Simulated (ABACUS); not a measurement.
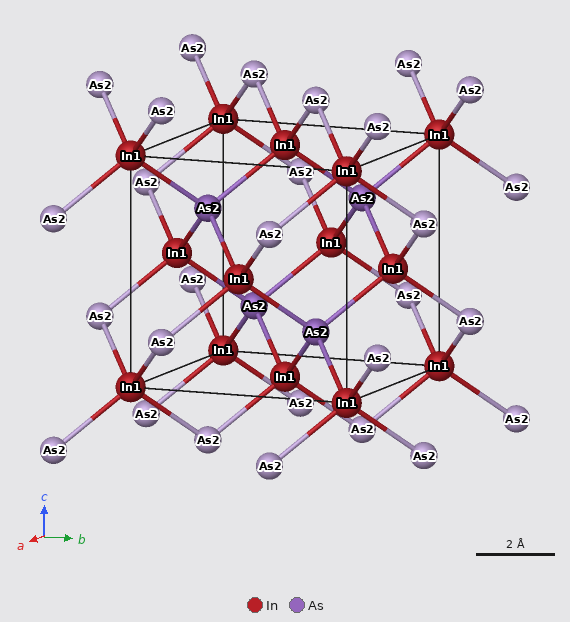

*The structure (ball-and-stick view of the cell 4 times as large as that of the calculation, set on its symmetry axes, seen slightly off an axis; neighbours outside the cell are drawn fainter; atoms are numbered from 1 in the order of the input).*

Near neighbours in the crystal (not all of them lie inside the picture): In has 4 As at 2.61 Å; As has 4 In at 2.61 Å.

Band-structure run of InAs

The run: band-structure run of InAs (F-43m, 2 atoms in the cell). Method and program: Kohn-Sham DFT of a periodic cell, OLYP, PseudoDojo NC SR 0.4.1 PBE standard, no spin polarisation (ABACUS 3.10.1).

The structure derives from an entry of the Crystallography Open Database. It belongs to a series of runs on one base structure; here: bands on the converged density.

## What the program printed
```
ABACUS v3.10.1

               Atomic-orbital Based Ab-initio Computation at UStc

 ------------------------------------------------------------------------------------

 READING GENERAL INFORMATION
                           global_out_dir = OUT.InAs/
                           global_in_card = INPUT
                               pseudo_dir = ./
                              orbital_dir =
                                    DSIZE = 4
                                    GSIZE = 1

 READING UNITCELL INFORMATION
                                    ntype = 2
                  lattice constant (Bohr) = 1.88973
              lattice constant (Angstrom) = 1

 READING ATOM TYPE 1
                               atom label = In
                      L=0, number of zeta = 1
                      L=1, number of zeta = 1
                      L=2, number of zeta = 1
             number of atom for this type = 1

 READING ATOM TYPE 2
                               atom label = As
                      L=0, number of zeta = 1
                      L=1, number of zeta = 1
                      L=2, number of zeta = 1
             number of atom for this type = 1

                        TOTAL ATOM NUMBER = 2
CARTESIAN COORDINATES ( UNIT =       1.889726124600 Bohr ).
    atom                   x                   y                   z     mag                  vx                  vy                  vz
tauc_In1            0.0000000000        0.0000000000        0.0000000000  0.0000        0.0000000000        0.0000000000        0.0000000000
tauc_As1            4.5270000000        4.5270000000        4.5270000000  0.0000        0.0000000000        0.0000000000        0.0000000000

                          Volume (Bohr^3) = 371.009
                             Volume (A^3) = 54.9778

 Lattice vectors: (Cartesian coordinate: in unit of a_0)
                   +0              +3.018              +3.018
               +3.018                  +0              +3.018
               +3.018              +3.018                  +0
 Reciprocal vectors: (Cartesian coordinate: in unit of 2 pi/a_0)
            -0.165673           +0.165673           +0.165673
            +0.165673           -0.165673           +0.165673
            +0.165673           +0.165673           -0.165673
 The esolver type has been set to : ksdft_pw

                PAO radial cut off (Bohr) = 10

 Read in pseudopotential file is In.upf
                     pseudopotential type = NC
          exchange-correlation functional = PBE
                 nonlocal core correction = 1
                        valence electrons = 13
                                     lmax = 2
                           number of zeta = 3
                     number of projectors = 6
                           L of projector = 0
                           L of projector = 0
                           L of projector = 1
                           L of projector = 1
                           L of projector = 2
                           L of projector = 2
 XC functional updated to : GGA_X_OPTX+GGA_C_LYP
          exchange-correlation functional = GGA_X_OPTX+GGA_C_LYP
                PAO radial cut off (Bohr) = 10

 Read in pseudopotential file is As.upf
                     pseudopotential type = NC
          exchange-correlation functional = PBE
                 nonlocal core correction = 1
                        valence electrons = 15
                                     lmax = 2
                           number of zeta = 3
                     number of projectors = 6
                           L of projector = 0
                           L of projector = 0
                           L of projector = 1
                           L of projector = 1
                           L of projector = 2
                           L of projector = 2
 XC functional updated to : GGA_X_OPTX+GGA_C_LYP
          exchange-correlation functional = GGA_X_OPTX+GGA_C_LYP
     initial pseudo atomic orbital number = 18

 SETUP THE ELECTRONS NUMBER
            electron number of element In = 13
      total electron number of element In = 13
            electron number of element As = 15
      total electron number of element As = 15
            AUTOSET number of electrons:  = 28
                           occupied bands = 14
                                   NBANDS = 24
                                   NLOCAL = 18

%%%%%%%%%%%%%%%%%%%%%%%%%%%%%%%%%%%%%%%%%%%%%%%%%%%%%%%%%%%%%%%%%%%%%%%%%%%%%%%%%%%%%%%%%%%%%%%%%%%%%%%%%%
 Warning: the number of valence electrons in pseudopotential > 3 for In: [Kr] 4d10 5s2 5p1
 Warning: the number of valence electrons in pseudopotential > 5 for As: [Ar] 3d10 4s2 4p3
 Pseudopotentials with additional electrons can yield (more) accurate outcomes, but may be less efficient.
 If you're confident that your chosen pseudopotential is appropriate, you can safely ignore this warning.
%%%%%%%%%%%%%%%%%%%%%%%%%%%%%%%%%%%%%%%%%%%%%%%%%%%%%%%%%%%%%%%%%%%%%%%%%%%%%%%%%%%%%%%%%%%%%%%%%%%%%%%%%%

 SETUP THE PLANE WAVE BASIS
 energy cutoff for charge/potential (unit:Ry) = 336
            fft grid for charge/potential = [ 48, 48, 48 ]
                        fft grid division = [ 1, 1, 1 ]
        big fft grid for charge/potential = [ 48, 48, 48 ]
                                     nbxx = 110592
                                     nrxx = 110592

 SETUP PLANE WAVES FOR CHARGE/POTENTIAL
                    number of plane waves = 38709
                         number of sticks = 1507

 PARALLEL PW FOR CHARGE/POTENTIAL
     PROC   COLUMNS(POT)             PW
        1           1507          38709
 --------------- sum -------------------
        1           1507          38709
                            number of |g| = 372
                                  max |g| = 30.3843
                                  min |g| = 0

----------- Double Check Mixing Parameters Begin ------------
mixing_type: broyden
mixing_beta: 0.7
mixing_gg0: 1
mixing_gg0_min: 0.1
mixing_ndim: 8
----------- Double Check Mixing Parameters End ------------

 SETUP K-POINTS
                                    nspin = 1
                                   nkstot = 102
K-POINTS DIRECT COORDINATES
 KPOINTS    DIRECT_X    DIRECT_Y    DIRECT_Z  WEIGHT
       1  0.00000000  0.00000000  0.00000000  1.0000
       2  0.05000000  0.00000000  0.05000000  1.0000
       3  0.10000000  0.00000000  0.10000000  1.0000
       4  0.15000000  0.00000000  0.15000000  1.0000
       5  0.20000000  0.00000000  0.20000000  1.0000
       6  0.25000000  0.00000000  0.25000000  1.0000
       7  0.30000000  0.00000000  0.30000000  1.0000
       8  0.35000000  0.00000000  0.35000000  1.0000
       9  0.40000000  0.00000000  0.40000000  1.0000
      10  0.45000000  0.00000000  0.45000000  1.0000
      11  0.50000000  0.00000000  0.50000000  1.0000
      12  0.50000000  0.02500000  0.52500000  1.0000
      13  0.50000000  0.05000000  0.55000000  1.0000
      14  0.50000000  0.07500000  0.57500000  1.0000
      15  0.50000000  0.10000000  0.60000000  1.0000
      16  0.50000000  0.12500000  0.62500000  1.0000
      17  0.50000000  0.15000000  0.65000000  1.0000
      18  0.50000000  0.17500000  0.67500000  1.0000
      19  0.50000000  0.20000000  0.70000000  1.0000
      20  0.50000000  0.22500000  0.72500000  1.0000
      21  0.50000000  0.25000000  0.75000000  1.0000
      22  0.48750000  0.26250000  0.75000000  1.0000
      23  0.47500000  0.27500000  0.75000000  1.0000
      24  0.46250000  0.28750000  0.75000000  1.0000
      25  0.45000000  0.30000000  0.75000000  1.0000
      26  0.43750000  0.31250000  0.75000000  1.0000
      27  0.42500000  0.32500000  0.75000000  1.0000
      28  0.41250000  0.33750000  0.75000000  1.0000
      29  0.40000000  0.35000000  0.75000000  1.0000
      30  0.38750000  0.36250000  0.75000000  1.0000
[... 72 further k points ...]

           k-point number in this process = 26
       minimum distributed K point number = 25

[... K-POINTS CARTESIAN COORDINATES: 26 rows ...]

[... K-POINTS DIRECT COORDINATES: 26 rows ...]

 SETUP PLANE WAVES FOR WAVE FUNCTIONS
     energy cutoff for wavefunc (unit:Ry) = 84
              fft grid for wave functions = [ 48, 48, 48 ]
                    number of plane waves = 5961
                         number of sticks = 433

 PARALLEL PW FOR WAVE FUNCTIONS
     PROC   COLUMNS(POT)             PW
        1            433           5961
 --------------- sum -------------------
        1            433           5961

 SETUP NONLOCAL PSEUDOPOTENTIALS IN PLANE WAVE BASIS
 In non-local projectors:
 projector 1 L=0
 projector 2 L=0
 projector 3 L=1
 projector 4 L=1
 projector 5 L=2
 projector 6 L=2
 As non-local projectors:
 projector 1 L=0
 projector 2 L=0
 projector 3 L=1
 projector 4 L=1
 projector 5 L=2
 projector 6 L=2
      TOTAL NUMBER OF NONLOCAL PROJECTORS = 36

 Init Non-Local PseudoPotential table :
 Init Non-Local-Pseudopotential done.

                                     npwx = 4909

 Make real space PAO into reciprocal space.
       max mesh points in Pseudopotential = 1001
     dq(describe PAO in reciprocal space) = 0.01
                                    max q = 1104

 number of pseudo atomic orbitals for In is 3
WARNING: norm of atomic wavefunction # 2 of atomic type In is 0.999992, renormalized
WARNING: norm of atomic wavefunction # 3 of atomic type In is 0.998067, renormalized

 number of pseudo atomic orbitals for As is 3
WARNING: norm of atomic wavefunction # 3 of atomic type As is 0.99996, renormalized

 -------------------------------------------
 NONSELF-CONSISTENT
 -------------------------------------------
                                 init_chg = file
 try to read charge from file
 Read in the charge density: OUT.InAs//InAs-CHARGE-DENSITY.restart

 PW ALGORITHM --------------- ION=   1  ELEC=   1--------------------------------

 k(1/102) Iter steps (avg)=9 threshold=1e-07
 k(2/102) Iter steps (avg)=11 threshold=1e-07
 k(3/102) Iter steps (avg)=11 threshold=1e-07
 k(4/102) Iter steps (avg)=11 threshold=1e-07
 k(5/102) Iter steps (avg)=11 threshold=1e-07
 k(6/102) Iter steps (avg)=13 threshold=1e-07
 k(7/102) Iter steps (avg)=19 threshold=1e-07
 k(8/102) Iter steps (avg)=22 threshold=1e-07
 k(9/102) Iter steps (avg)=29 threshold=1e-07
 k(10/102) Iter steps (avg)=20 threshold=1e-07
 k(11/102) Iter steps (avg)=15 threshold=1e-07
 k(12/102) Iter steps (avg)=15 threshold=1e-07
 k(13/102) Iter steps (avg)=19 threshold=1e-07
 k(14/102) Iter steps (avg)=20 threshold=1e-07
 k(15/102) Iter steps (avg)=23 threshold=1e-07
 k(16/102) Iter steps (avg)=22 threshold=1e-07
 k(17/102) Iter steps (avg)=20 threshold=1e-07
 k(18/102) Iter steps (avg)=19 threshold=1e-07
 k(19/102) Iter steps (avg)=33 threshold=1e-07
 k(20/102) Iter steps (avg)=25 threshold=1e-07
 k(21/102) Iter steps (avg)=29 threshold=1e-07
 k(22/102) Iter steps (avg)=24 threshold=1e-07
 k(23/102) Iter steps (avg)=21 threshold=1e-07
 k(24/102) Iter steps (avg)=20 threshold=1e-07
 k(25/102) Iter steps (avg)=22 threshold=1e-07
 k(26/102) Iter steps (avg)=19 threshold=1e-07
[... levels at 26 k points of this process ...]

 Density error is 0.00000000000
                          Error Threshold = 1.00000000000e-07
----------------------------------------------------------
     Energy           Rydberg                 eV
----------------------------------------------------------
 E_KohnSham     -346.5144650224      -4714.5711637259
 E_KS(sigma->0) -346.5143248335      -4714.5692563580
 E_Harris       -346.5144650224      -4714.5711637259
 E_band         -22.4473400283       -305.4117293285
 E_one_elec     -176.7791287854      -2405.2034389574
 E_Hartree      105.3402737422       1433.2279517738
 E_xc           -89.2854991928       -1214.7915377964
 E_Ewald        -185.7898304086      -2527.8003240101
 E_entropy(-TS) -0.0002803778        -0.0038147359
 E_descf        0.0000000000         0.0000000000
 E_exx          0.0000000000         0.0000000000
 E_Fermi        0.6294408789         8.5639825073
----------------------------------------------------------

 charge density convergence is achieved
 final etot is -4714.5711637 eV
 EFERMI = 8.5639825073 eV

 STATE ENERGY(eV) AND OCCUPATIONS    NSPIN == 1
 1/26 kpoint (Cartesian) = 0.0000 0.0000 0.0000 (4909 pws)
       1       -27.2402      0.0196078
       2       -27.2402      0.0196078
       3       -27.2402      0.0196078
       4       -27.2326      0.0196078
       5       -27.2326      0.0196078
       6       -6.29540      0.0196078
       7       -6.29540      0.0196078
       8       -6.29540      0.0196078
       9       -6.17694      0.0196078
      10       -6.17694      0.0196078
      11       -3.34460      0.0196078
      12        8.44171      0.0180436
      13        8.44171      0.0180436
      14        8.44171      0.0180436
      15        8.59661     0.00671422
      16        12.4474    3.64520e-36
      17        12.4474    3.64520e-36
      18        12.4474    3.64520e-36
      19        16.7108    3.38902e-73
      20        18.1395    1.32026e-85
      21        18.1395    1.32025e-85
      22        19.3790        0.00000
      23        19.3790        0.00000
      24        19.3790        0.00000

 2/26 kpoint (Cartesian) = 0.0000 0.016567 0.0000 (4865 pws)
       1       -27.2402      0.0196078
       2       -27.2402      0.0196078
       3       -27.2402      0.0196078
       4       -27.2326      0.0196078
       5       -27.2326      0.0196078
       6       -6.30019      0.0196078
       7       -6.29358      0.0196078
       8       -6.29358      0.0196078
       9       -6.17757      0.0196078
      10       -6.17642      0.0196078
      11       -3.31038      0.0196078
      12        7.74901      0.0196078
      13        8.34333      0.0193731
      14        8.34333      0.0193731
      15        9.28733    1.02218e-08
      16        12.3343    3.49788e-35
      17        12.5854    2.30660e-37
      18        12.5854    2.30660e-37
      19        16.9036    7.16983e-75
      20        17.6197    4.32219e-81
      21        18.1678    7.49844e-86
      22        19.4566        0.00000
      23        19.4566        0.00000
      24        19.8028        0.00000

 3/26 kpoint (Cartesian) = 0.0000 0.033135 0.0000 (4817 pws)
       1       -27.2402      0.0196078
       2       -27.2401      0.0196078
       3       -27.2401      0.0196078
       4       -27.2327      0.0196078
       5       -27.2326      0.0196078
       6       -6.31370      0.0196078
       7       -6.28825      0.0196078
       8       -6.28825      0.0196078
       9       -6.17952      0.0196078
      10       -6.17490      0.0196078
      11       -3.20904      0.0196078
      12        6.99430      0.0196078
      13        8.08660      0.0196064
      14        8.08660      0.0196064
      15        10.0233    4.14348e-15
      16        12.0516    9.98747e-33
      17        12.9608    1.26616e-40
      18        12.9608    1.26616e-40
      19        16.7667    1.10834e-73
      20        17.4665    9.25479e-80
      21        18.2524    1.38130e-86
      22        19.6895        0.00000
      23        19.6895        0.00000
      24        20.3718        0.00000

 4/26 kpoint (Cartesian) = 0.0000 0.049702 0.0000 (4829 pws)
       1       -27.2403      0.0196078
       2       -27.2401      0.0196078
       3       -27.2401      0.0196078
       4       -27.2327      0.0196078
       5       -27.2326      0.0196078
       6       -6.33379      0.0196078
       7       -6.27989      0.0196078
       8       -6.27989      0.0196078
       9       -6.18285      0.0196078
      10       -6.17253      0.0196078
      11       -3.04449      0.0196078
      12        6.25416      0.0196078
      13        7.74636      0.0196078
      14        7.74636      0.0196078
      15        10.6805    8.09617e-21
      16        11.7048    1.02771e-29
      17        13.4981    2.72460e-45
      18        13.4981    2.72460e-45
      19        16.0560    1.65174e-67
      20        18.2260    2.33919e-86
      21        18.3922    8.41723e-88
      22        20.0771        0.00000
      23        20.0771        0.00000
      24        20.8643        0.00000

 5/26 kpoint (Cartesian) = 0.0000 0.066269 0.0000 (4829 pws)
       1       -27.2403      0.0196078
       2       -27.2400      0.0196078
       3       -27.2400      0.0196078
       4       -27.2327      0.0196078
       5       -27.2325      0.0196078
       6       -6.35769      0.0196078
       7       -6.26927      0.0196078
       8       -6.26927      0.0196078
       9       -6.18741      0.0196078
      10       -6.16955      0.0196078
      11       -2.82319      0.0196078
      12        5.53487      0.0196078
      13        7.38412      0.0196078
      14        7.38412      0.0196078
      15        11.1067    1.60907e-24
      16        11.4280    2.60286e-27
      17        14.1354    7.93654e-51
      18        14.1354    7.93654e-51
      19        15.6067    1.31902e-63
      20        18.5854        0.00000
      21        19.1298        0.00000
      22        20.6178        0.00000
      23        20.6178        0.00000
      24        21.3718        0.00000

 6/26 kpoint (Cartesian) = 0.0000 0.082836 0.0000 (4833 pws)
       1       -27.2404      0.0196078
       2       -27.2399      0.0196078
       3       -27.2399      0.0196078
       4       -27.2327      0.0196078
       5       -27.2324      0.0196078
       6       -6.38268      0.0196078
       7       -6.25735      0.0196078
       8       -6.25735      0.0196078
       9       -6.19279      0.0196078
      10       -6.16624      0.0196078
      11       -2.55466      0.0196078
      12        4.84416      0.0196078
      13        7.03896      0.0196078
      14        7.03896      0.0196078
      15        10.9630    2.85215e-23
      16        11.4899    7.55852e-28
      17        14.8333    6.88533e-57
      18        14.8333    6.88533e-57
      19        15.5543    3.76263e-63
      20        18.8278        0.00000
      21        20.0866        0.00000
      22        21.3076        0.00000
      23        21.3076        0.00000
      24        21.9759        0.00000

[... levels at 20 further k points ...]

 --------------------------------------------
 !FINAL_ETOT_IS -4714.571163725936 eV
 --------------------------------------------

 Output bands in file: OUT.InAs/BANDS_1.dat
```

This output came from the following input.

## Input
```
INPUT_PARAMETERS
suffix              InAs
calculation         nscf
basis_type          pw
pseudo_dir          ./
symmetry            -1
dft_functional      GGA_X_OPTX+GGA_C_LYP
ecutwfc             84.0
pseudo_rcut         10
nspin               1
nbands              24
ks_solver           dav
smearing_method     fd
smearing_sigma      0.00367493
scf_thr             1e-08
scf_nmax            100
mixing_type         broyden
mixing_beta         0.7
init_chg            file
pw_diag_thr         1e-07
out_band            1
kpar                4
```

## File STRU
```
ATOMIC_SPECIES
In 114.8180 In.upf
As 74.9216 As.upf

LATTICE_CONSTANT
1.8897261246

LATTICE_VECTORS
0.0000000000 3.0180000000 3.0180000000
3.0180000000 0.0000000000 3.0180000000
3.0180000000 3.0180000000 0.0000000000

ATOMIC_POSITIONS
Cartesian

In
0.0
1
0.0000000000 0.0000000000 0.0000000000 1 1 1

As
0.0
1
4.5270000000 4.5270000000 4.5270000000 1 1 1
```

## File KPT
```
K_POINTS
12
Line
0.00000000 0.00000000 0.00000000 10 // G
0.50000000 0.00000000 0.50000000 10 // X
0.50000000 0.25000000 0.75000000 10 // W
0.37500000 0.37500000 0.75000000 10 // K
0.00000000 0.00000000 0.00000000 10 // G
0.50000000 0.50000000 0.50000000 10 // L
0.62500000 0.25000000 0.62500000 10 // U
0.50000000 0.25000000 0.75000000 10 // W
0.50000000 0.50000000 0.50000000 10 // L
0.37500000 0.37500000 0.75000000 1 // K
0.62500000 0.25000000 0.62500000 10 // U
0.50000000 0.00000000 0.50000000 1 // X
```

Run as:
```bash
OMP_NUM_THREADS=1 mpirun -np 4 abacus > log
```

## Key numbers

| quantity | value |
| --- | --- |
| outcome | converged |
| space group (tolerance 0.01 Å) | F-43m (216) |
| electrons treated | 28 |
| Fermi energy of the self-consistent step | 8.553 eV |
| gap on the band path | 0.15 eV |
| hardware | 4 threads of Intel Xeon (Sapphire Rapids), 16 GiB of memory available, shared host |
| wall time | 15 s (CPU time 60 s) |
| peak memory | 0.56 GiB |
